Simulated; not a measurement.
Start from this file.

```cif
data_structure
_symmetry_space_group_name_H-M 'P 1'
_symmetry_Int_Tables_number 1
_cell_length_a 3.9781
_cell_length_b 3.9781
_cell_length_c 5.0374
_cell_angle_alpha 90.000
_cell_angle_beta 90.000
_cell_angle_gamma 120.000
_cell_volume 69.04
loop_
_atom_site_label
_atom_site_type_symbol
_atom_site_fract_x
_atom_site_fract_y
_atom_site_fract_z
_atom_site_occupancy
Ni1 Ni 0.66667 0.33333 0.25000 1
Ni2 Ni 0.33333 0.66667 0.75000 1
Ni3 Ni 0.00000 0.00000 0.00000 1
Ni4 Ni 0.00000 0.00000 0.50000 1
Ge1 Ge 0.66667 0.33333 0.75000 1
Ge2 Ge 0.33333 0.66667 0.25000 1
```

Describe what this structure looks like.

Answer. The formula is Ni2Ge. Its lattice is primitive hexagonal, its space group P6_3/mmc (No. 194). Its structure type: Ni₂In type. One cell contains 4 Ni, 2 Ge, 6 atoms in all. Each Ge has eleven Ni at 2.30 to 2.62 Å. Ni takes two kinds of site: 2d with six Ni and five Ge (2.62 Å to Ni, 2.30 to 2.52 Å to Ge); 2a with eight Ni and six Ge (2.52 to 2.62 Å to Ni, 2.62 Å to Ge). The bonds build a three-dimensional framework.

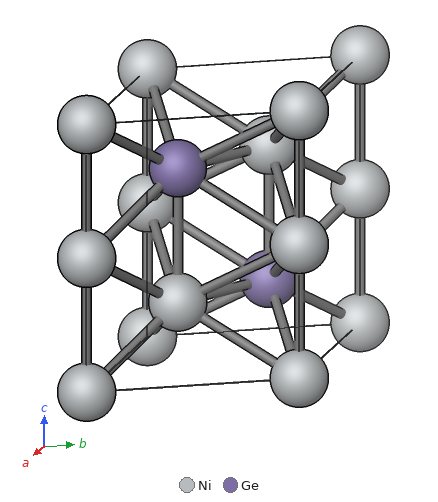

Ball-and-stick model, viewed slightly off an axis. The conventional unit cell is outlined; an atom on or near a face, edge or corner is repeated at each equivalent position. Colours: nickel light grey, germanium purple.

The model was built from a structure listed in the Materials Project. Earlier steps of the study, as a rule a relaxation of our own, may have changed the cell and positions, so they can lie some per cent off the listed ones. It was run through an electronic-structure code as a DFT input.

Timing: a run of the r2SCAN single point behind this (6 atoms in its input) needed 85 s (wall time) on one thread of AMD EPYC 7R43 (Zen 3), with a peak memory of 0.77 GiB. Launch command: `dft run input.yaml --threads 1 --pin off --max-ram 2560MiB --backend cpu --events-out ev --progress --plain --runs-dir out`. The host was shared, so the time is rough. The program was a development build.
